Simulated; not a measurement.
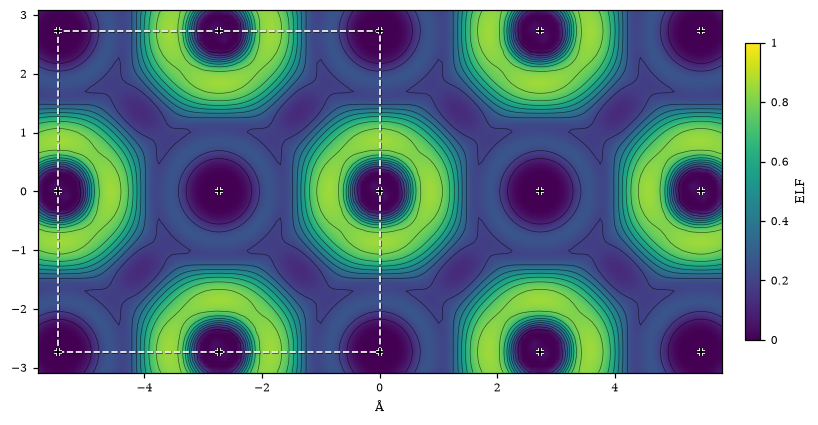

The electron localisation function on a plane through atoms (crosses mark nuclei in the plane).

These are results of DFT PBE+D3(BJ), scalar-relativistic, plane waves, PAW, not measurements.

Candidates:
A. In₁₂P₁₂H₇C₂N (slab), a = 7.73 Å, b = 7.73 Å, c = 25.55 Å, α = 90.00°, β = 90.00°, γ = 90.00°. 
B. InP, a = 5.47 Å, b = 5.47 Å, c = 5.47 Å, α = 90.00°, β = 90.00°, γ = 90.00°. Space group Fm-3m.

> Which system is this?

Candidate B: InP on the (010) plane of the conventional cell, which holds In and P. In–P (2.73 Å): the ELF peaks at about 0.85 in the valence shell of P, 0.9 Å from its nucleus, and drops to about 0.20 between the two atoms.

Cost: of two timed runs behind this, the shorter took 4.3 s of wall time and the longer 16 min, on 4 threads of Arm Neoverse V1 or Intel Xeon at 2.5 GHz (Skylake/Cascade Lake). Shared hosts; development build.
